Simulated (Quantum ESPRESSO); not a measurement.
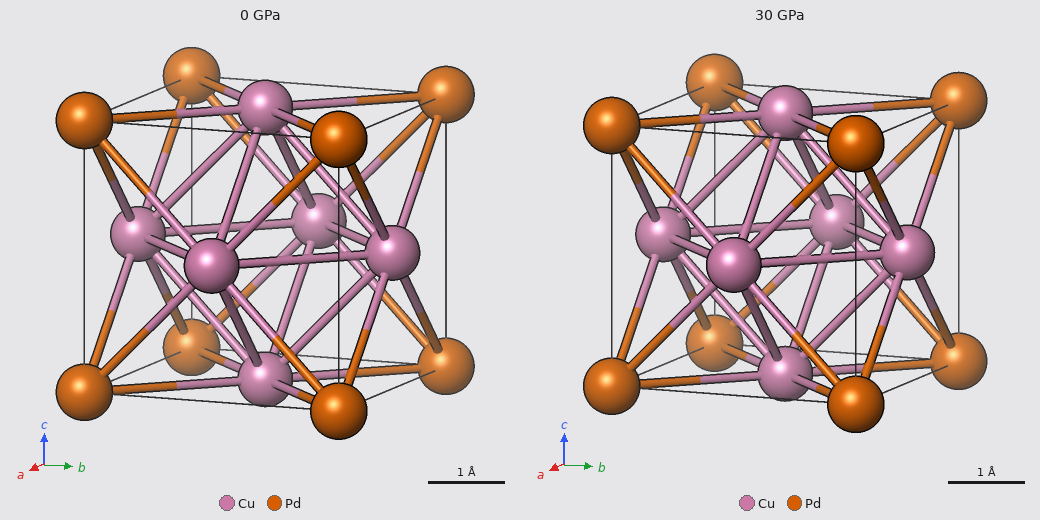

Cu₃Pd, Cu₃Au (L1₂) type, space group Pm-3m (No. 221), relaxed (cell and atoms) under a series of hydrostatic pressures; the conventional cell is drawn at the lowest and the highest, to one scale (sticks follow a distance rule). The start was a structure as deposited in the Crystallography Open Database.

Alike in all runs: Quantum ESPRESSO 7.5; functional PBEsol; potentials GBRV 1.5 PBEsol; cutoff 871 eV; k mesh 7 × 7 × 7 on the run's cell of 4 atoms; occupations fermi-dirac, width 0.05 eV; no spin polarisation; no spin-orbit coupling.

```tsv
pressure (GPa)	volume (Å³/atom)	a (Å)
0.1	12.240	3.658
2.1	12.105	3.645
5.1	?	?
10.2	11.642	3.598
20.3	11.181	3.550
30.4	10.809	3.510
```

### What equation of state do the given rows imply, and what volume does it predict for the missing row?

The fit gives V0 = 12.24 Å³/atom, B0 = 178 GPa and B0′ = 5.1, which puts the volume at 5.1 GPa at 11.92 Å³/atom. The run gave volume 11.919 Å³/atom; a 3.626 Å.

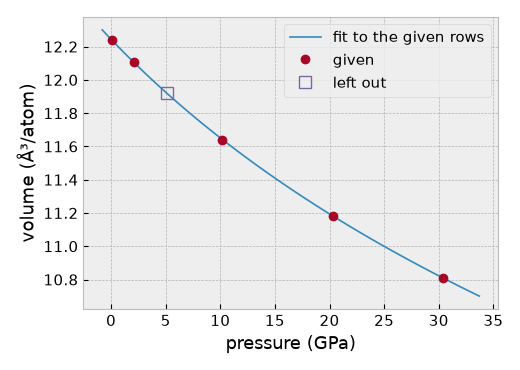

Volume against pressure, with the fit. The structure was kept in its own symmetry, so a change to another phase within this range wouldn't be seen.

Cost: 6 timed runs behind this (PBEsol cell relaxation; inputs of 4 atoms) took 2.2 to 2.6 min of wall time each (median 2.2 min), on 2 MPI ranks of Arm Neoverse V2. Launch command: `OMP_NUM_THREADS=1 mpirun -n 2 pw.x -nk 2 -in pw.in > pw.out`. The hosts were shared, so the times are rough.
